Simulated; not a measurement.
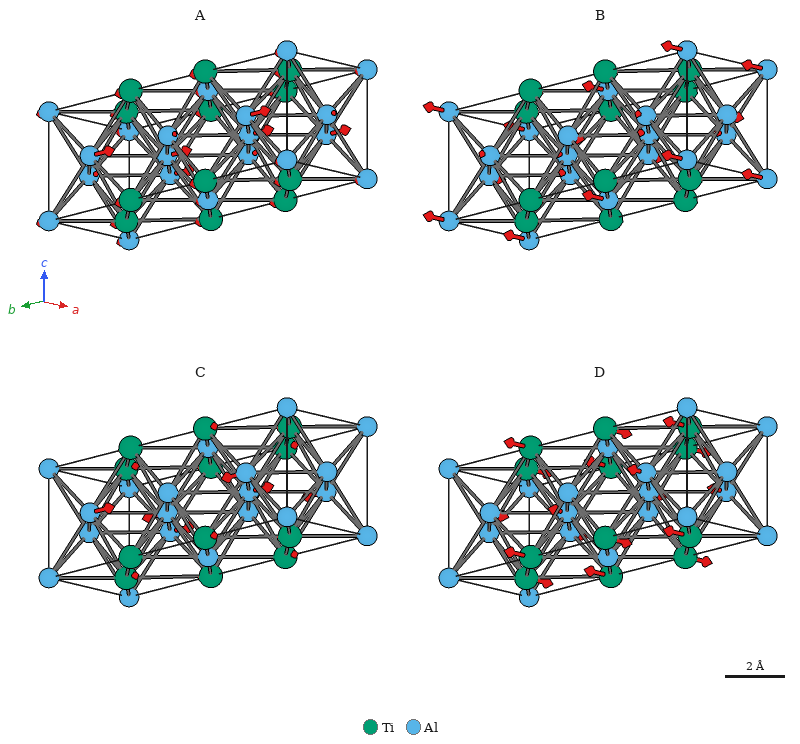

Four optical modes of solid TiAl2 relaxed at 6 GPa at the zone centre, in no order. Displacements are drawn as red arrows; their common scale and sign are arbitrary. A ball-and-stick model of the conventional cell (2 times the calculation's cell), seen from a free direction. Lengths and directions refer to the drawn axes.

These are results of DFT LDA, scalar-relativistic, plane waves, PAW, not measurements. Settings: plane-wave cutoff 420 eV; k-point mesh 10 × 10 × 10; occupations fermi dirac; smearing width 0.15 eV; target pressure 6 GPa; no spin polarisation.

The frequencies depend somewhat on the k-mesh and the smearing.

> Order them from the lowest to the highest frequency (imaginary ones first).

D (238 cm⁻¹), A (280 cm⁻¹), C (337 cm⁻¹), B (388 cm⁻¹). D, B₁g: The Al (2a) and Al (2c) atoms stay at rest; all motion is along a; atoms of one kind move against one another, with no net shift of any sublattice; the kinetic energy is shared as Ti 80 %, Al 20 %. A, B₂u: The Al (4j) and Al (2c) sublattices move against the Ti and Al (2a) sublattices, along b; the kinetic energy is shared as Al 70 %, Ti 30 %. C, A_g: The Al (2a) and Al (2c) atoms stay at rest; all motion is along b; atoms of one kind move against one another, with no net shift of any sublattice; the kinetic energy is shared as Al 84 %, Ti 16 %. B, B₃u: The Al (2a) and Al (4j) sublattices move against the Al (2c) and Ti sublattices, along a; the kinetic energy is shared as Al 84 %, Ti 16 %. The crystal is metallic in this run.

Time and hardware: the LDA phonon run behind this took 2.6 min (wall time) on 2 threads of Intel Xeon 6975P-C (Granite Rapids), with a peak memory of 1.7 GiB. Command: `dft run input.yaml --threads 2 --pin off --max-ram 6144MiB --backend cpu --events-out ev --progress --plain --runs-dir out`. The host was shared with other jobs. The program was a development build.
